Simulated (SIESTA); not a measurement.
# Energy of SnTe along an even scaling of the cell

System: SnTe (2 atoms in the cell).
Method: Kohn-Sham DFT of a periodic cell, PBEsol, PseudoDojo 0.4 standard, converted to PSML, no spin polarisation (SIESTA 5.4.2).

The 7 runs differ only in the geometry, by an even scaling of the cell at fixed fractional positions. The structure derives from an entry of the Crystallography Open Database.

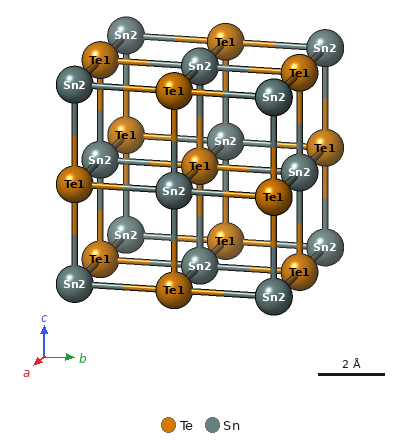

Figure 1. The structure of run 4 (ball-and-stick view of the cell 4 times as large as that of the calculation, set on its symmetry axes, seen slightly off an axis; atoms are numbered from 1 in the order of the input). An atom can appear more than once, as a periodic image.

**Input of run 4**
```
SystemName                      SnTe
SystemLabel                     SnTe
NumberOfSpecies                 2
NumberOfAtoms                   2
%block ChemicalSpeciesLabel
  1  52 Te
  2  50 Sn
%endblock ChemicalSpeciesLabel

LatticeConstant                 1.0 Ang
%block LatticeVectors
     0.0000000000     3.1508500000     3.1508500000
     3.1508500000     0.0000000000     3.1508500000
     3.1508500000     3.1508500000     0.0000000000
%endblock LatticeVectors
AtomicCoordinatesFormat         Fractional
%block AtomicCoordinatesAndAtomicSpecies
     0.5000000000     0.5000000000     0.5000000000  1  Te
     0.0000000000     0.0000000000     0.0000000000  2  Sn
%endblock AtomicCoordinatesAndAtomicSpecies

%block kgrid.MonkhorstPack
    7   0   0  0.0
    0   7   0  0.0
    0   0   7  0.0
%endblock kgrid.MonkhorstPack
XC.Functional                   GGA
XC.Authors                      PBEsol
PAO.BasisSize                   DZP
PAO.EnergyShift                 0.003 Ry
Mesh.Cutoff                     500 Ry
OccupationFunction              FD
ElectronicTemperature           0.05 eV
MaxSCFIterations                120
SCF.MustConverge                false
SCF.Mixer.Method                Pulay
SCF.Mixer.Weight                0.25
SCF.Mixer.History               8
SCF.DM.Tolerance                5.0e-05
SCF.H.Tolerance                 1.0e-03 eV
WriteForces                     true
Charge.Mulliken                 end
%block PAO.Basis
  Te 4
  n=5 0 2
    5.613 0.000
  n=5 1 2
    7.253 0.000
  n=4 2 2
    3.260 0.000
  n=5 2 1
    7.253
  Sn 4
  n=5 0 2
    6.406 0.000
  n=5 1 2
    8.599 0.000
  n=4 2 2
    3.767 0.000
  n=5 2 1
    8.599
%endblock PAO.Basis
```

Command:
```bash
siesta SnTe.fdf > SnTe.out 2>&1
```

Lattice vectors (Å) and fractional positions of run 4:
```
   0.000000    3.150850    3.150850
   3.150850    0.000000    3.150850
   3.150850    3.150850    0.000000
Te  0.500000  0.500000  0.500000
Sn  0.000000  0.000000  0.000000
```

Run 5 differs from it as follows:
```diff
-     0.0000000000     3.1508500000     3.1508500000
-     3.1508500000     0.0000000000     3.1508500000
-     3.1508500000     3.1508500000     0.0000000000
+     0.0000000000     3.1717171644     3.1717171644
+     3.1717171644     0.0000000000     3.1717171644
+     3.1717171644     3.1717171644     0.0000000000
```

**Results, with one run withheld**

```tsv
run	volume per atom (Å³)	free energy per atom, from the lowest run given (meV)	pressure (GPa)	gap on the mesh (eV)
1	29.404	22.67	3.90	0.63
2	30.030	10.93	2.56	0.68
3	30.656	3.27	1.38	0.71
4	31.281	0.00	0.32	0.70
5	31.907	?	?	?
6	32.532	4.63	−1.42	0.70
7	33.158	11.63	−2.13	0.70
```

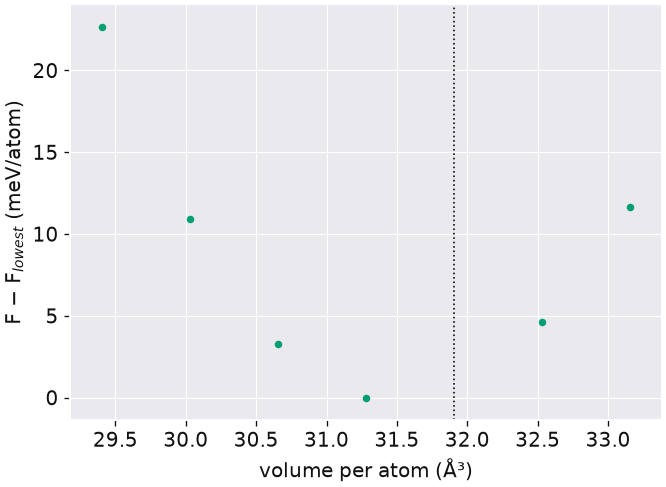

Figure 2. Free energy per atom of the runs given; the dotted line marks run 5.

Estimate the energy of run 5 from the others.

A cubic polynomial in V^(−2/3) (the Birch–Murnaghan form), fitted to the 6 runs given, misses them by at most 0.15 meV per atom. With x = V^(−2/3) − 0.10105 Å⁻², it reads F = 0.49739 + 1669.6 x + 1.0336e+06 x² − 3.2555e+06 x³ (meV per atom). At run 5 it gives 0.56 meV per atom, and the run itself gives 0.67. The slope of the fit gives a pressure −dF/dV of −0.58 GPa there, and the run prints −0.61 GPa. The fit has its minimum at 31.507 Å³ per atom, where V d²F/dV² gives 47.3 GPa: the bulk modulus at this level, since symmetry fixes the shape and the positions. The gap on the mesh lies between 0.63 eV (run 1) and 0.71 eV (run 3); run 5 has 0.70 eV. These are gaps of this functional on this mesh, which can miss the band edges; they aren't the measured gap.

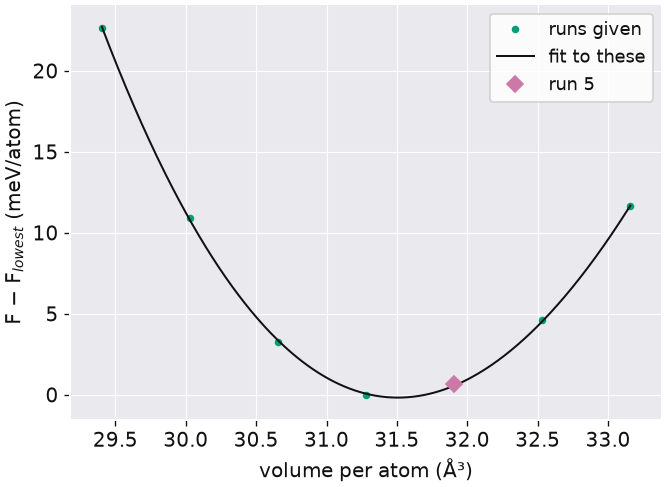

Figure 3. The fit and the withheld run.

**Some lines of the output (run 5)**
```
[...]
outcell: Cell volume (Ang**3)        :     63.8136
stepf: Fermi-Dirac step function
siesta: Etot    =     -4987.922932
siesta: FreeEng =     -4987.922973
        iscf     Eharris(eV)        E_KS(eV)     FreeEng(eV)     dDmax    Ef(eV) dHmax(eV)
siesta: E_KS(eV) =            -4988.0002
siesta: E_KS - E_eggbox =     -4988.0002
siesta: Etot    =     -4988.000191
siesta: FreeEng =     -4988.000240
siesta:         Fermi =      -3.923069
siesta: Cell volume =         63.813616 Ang**3
    Orbital volume contribution        =           2.355251 eV
```

Notes: Points of doubt noted for this run: mulliken charges mean little with such far-reaching orbitals. With a small basis of atomic orbitals these values can differ much from converged plane-wave results.

Timing: 7 timed runs behind this (PBEsol single point; inputs of 2 atoms) needed 28 to 31 s of wall time each (median 30 s), on one thread of Arm Neoverse V1. The hosts were shared with other jobs.
